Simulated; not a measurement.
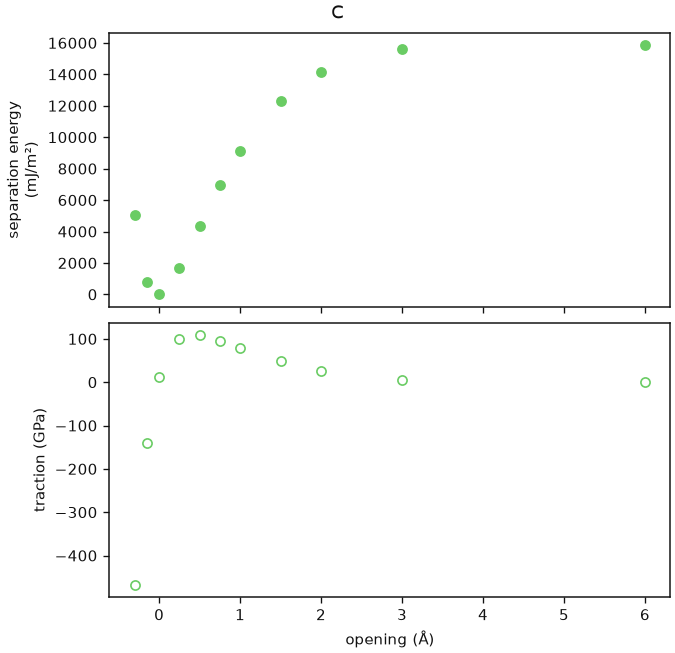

How it was computed, with an electronic-structure code: rigid opening of a crystal across a plane by lengthening cell vector c along the normal, one cut a cell, unrelaxed, by plane-wave density functional theory with PAW datasets, free energies less that of the undisturbed cell; scalar-relativistic. Level: LDA, no spin polarisation.

```tsv
setting	value
wave cutoff	420 eV
k mesh	10×10×2
occupations	Gaussian
smearing width	0.05 eV
k shift	(0, 0, 0) (mesh steps)
start	as given
height of the cut	0 (fraction of cell vector c)
```

The given structure:
```xyz
12
Lattice="1.7834 -1.7834 0.0000 1.7834 0.0000 -1.7834 7.1336 7.1336 7.1336" Properties=species:S:1:pos:R:3 pbc="T T T"
C     4.3101    0.7433    0.7433
C     0.7433    0.7433    0.7433
C     4.3101    2.5267    2.5267
C     7.8769    4.3101    4.3101
C     7.8769    2.5267    2.5267
C     7.8769    6.0935    6.0935
C     5.2018    1.6350    1.6350
C     5.2018   -0.1484   -0.1484
C     5.2018    3.4184    3.4184
C     8.7686    5.2018    5.2018
C     5.2018    5.2018    5.2018
C     1.6350   -0.1484   -0.1484
```

Caption: Separation energy and traction against opening for C, space group Fd-3m (No. 227).

The energy levels off at about 15900 mJ/m², the work of separating the two rigid halves, or 7930 mJ/m² for each new face on average. The energy rises on both sides of the starting structure, which is therefore the lowest of these points. The separation energy is 5050.1 mJ/m² at opening −0.30 Å and 15863.7 mJ/m² at 6.00 Å; the lowest computed point is at opening 0.00 Å (0.0 mJ/m²), in a single well. The traction goes from −467 GPa at opening −0.30 Å to 0 GPa at 6.00 Å, not monotonically, with a high of 109 GPa at 0.50 Å. The greatest sampled traction is 109 GPa.

Limits of the calculation: gap closes along the scan on a mesh chosen for the insulator; reference crystal is not relaxed.

Cost: 11 of the runs behind this (LDA single point; inputs of 12 atoms) took 1.2 to 7.6 s of wall time each (median 2.6 s), on 2 threads of Arm Neoverse V1 or Intel Xeon 6975P-C (Granite Rapids). Launch command: `dft run input.yaml --threads 2 --pin off --max-ram 5120MiB --backend cpu --events-out ev --progress --plain --runs-dir out`. The hosts were shared with other jobs. The program was a development build.
